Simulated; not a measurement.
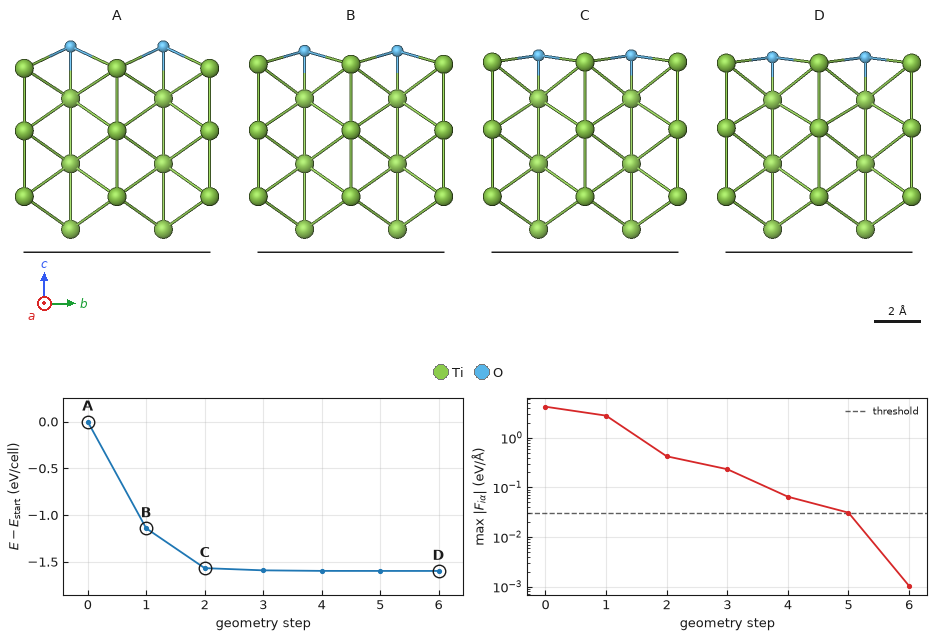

Frames of a constrained relaxation of a slab of composition Ti₆O (cut from the Fm-3m phase), marked on the history of the run. The picture is a ball-and-stick view of the 2 × 2 repeat of the cell, outlined in the plane, without the vacuum, seen along the a axis.

Case: O put over a Ti atom of a lower plane. The slab is the (1 1 0) face of Ti with O on it. 3 atoms are held fixed.

Level of theory: DFT PBEsol, scalar-relativistic, plane waves, PAW. Settings: plane-wave cutoff 420 eV; k-point mesh 10 × 7 × 1; occupations gaussian; smearing width 0.1 eV; no spin polarisation; dipole correction; atoms relaxed in a fixed cell; force threshold 0.03 eV/Å; at most 70 steps.

**Describe the path.**

The energy falls by 1.597 eV per cell of the calculation in 6 geometry steps. Largest force component left free by the constraints: 4.2 eV/Å at the start, 0.001 eV/Å at the end. The atom that moves furthest is the O atom (0.47 Å along the normal (−c)). Largest moves by element: O 0.47 Å, Ti 0.23 Å. The lattice vectors keep their values. Some distances before and after: O–Ti 2.278 → 1.874 Å, O–Ti 2.663 → 2.497 Å, Ti–Ti 2.812 → 2.964 Å, Ti–Ti 2.874 → 2.994 Å. Among the angles between lasting bonds that change: Ti–O–Ti 137.7° → 168.2°, Ti–O–Ti 68.9° → 84.1°, Ti–O–Ti 99.2° → 108.6°. From step 0 to 1: the O atom moves most (0.19 Å), energy −1.141 eV per cell of the calculation. From step 1 to 2: the O atom moves most (0.19 Å), energy −0.426 eV per cell of the calculation. From step 2 to 6: the O atom moves most (0.08 Å), energy −30.1 meV per cell of the calculation.

Limits of the set-up: the periodic images lie only 2.9 Å apart, so the values are limited by the cell's size.

Timing: the PBEsol relaxation behind this (7 atoms in its input) took 1.7 min (wall time) on 2 threads of Intel Xeon Platinum 8488C (Sapphire Rapids), with a peak memory of 0.72 GiB. Launch command: `dft run input.yaml --threads 2 --pin off --max-ram 5120MiB --backend cpu --events-out ev --progress --plain --runs-dir out`. The host was shared with other jobs. The program was a development build.
